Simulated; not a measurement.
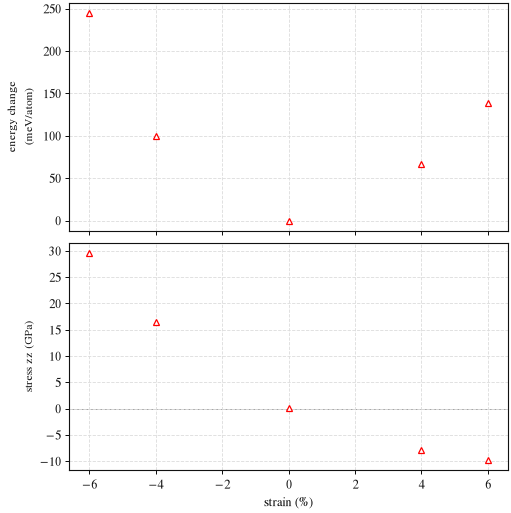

The figure shows the energy change and stress zz against strain for Ag₃Sb, space group Pmm2 (No. 25).

Cell as given: a = 3.226 Å, b = 4.668 Å, c = 5.009 Å, α = 90.00°, β = 90.00°, γ = 90.00°; 4 atoms.

Computed with an electronic-structure code: energy, stress and cell of a relaxed crystal along a series of strains, atoms and what the cell freedom names relaxed within the symmetry; stress is positive in compression; plane waves with PAW datasets, Γ-centred k mesh; energies extrapolated to zero smearing. Level: PBEsol, no spin polarisation.

wave cutoff 420 eV; k mesh 16×12×10; occupations Gaussian; smearing width 0.1 eV; strain kind isotropic; cell freedom cell held, all vectors scaled.

The points at strain −2 % and 2 % are left out of the plot. What values does the calculation give there?

```json
{"strain (%)": "-2", "energy change (meV/atom)": "23", "stress zz (GPa)": "7.01"}
{"strain (%)": "2", "energy change (meV/atom)": "18", "stress zz (GPa)": "-4.58"}
```

Caveats: given cell holds a small stress on this mesh.

Wall time of the runs with 4 atoms in the input: PBEsol single point, 49 s; PBEsol relaxation (6 runs), 2.1 to 3.2 min each. They ran on one thread of Intel Xeon 6975P-C (Granite Rapids). The times give a sense of scale, and aren't a controlled comparison. The hosts were shared, so the times are rough. The program was a development build.
